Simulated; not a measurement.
System: LiMgN, space group Pnma (No. 62), 12 atoms in the cell, a database entry, rescaled.

```
Mg Li N
1.0
     7.22653    0.00000    0.00000
     0.00000    3.54019    0.00000
     0.00000    0.00000    5.06182
Mg Li N
4 4 4
Direct
  0.14420 0.25000 0.02030
  0.35580 0.75000 0.52030
  0.64420 0.25000 0.47970
  0.85580 0.75000 0.97970
  0.09480 0.25000 0.52810
  0.40520 0.75000 0.02810
  0.59480 0.25000 0.97190
  0.90520 0.75000 0.47190
  0.37920 0.25000 0.26900
  0.12080 0.75000 0.76900
  0.87920 0.25000 0.23100
  0.62080 0.75000 0.73100
```

Method: DFT with r2SCAN, PAW plane waves, no spin polarisation, 4×7×5 k mesh.

What will the density of states look like?

There is a gap; over the k points computed it is 2.71 eV. By projected weight, the top eV of the valence band is N almost alone. The upper group of valence states starts about 3.7 eV under the valence-band top (which lies at −1.5 eV on this axis), with a gap beneath it; it holds about 24 electrons a cell. The tallest peak in the window is at −2.2 eV; by projected weight it is N almost alone.

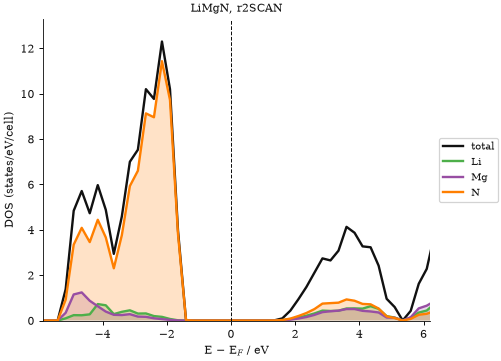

Density of states. Energies are counted from the Fermi level. The partial curves are projected on Löwdin-orthogonalised atomic shells; they sum to less than the total at higher energies, where shells without a projector contribute.

Timing: the run behind this (12 atoms in its input) took 2.7 min of wall time on one thread (processor not recorded). Command: `dft run input.yaml --threads 1 --pin off --max-ram 2560MiB --backend cpu --events-out ev --progress --plain --runs-dir out`. The program was a development build.
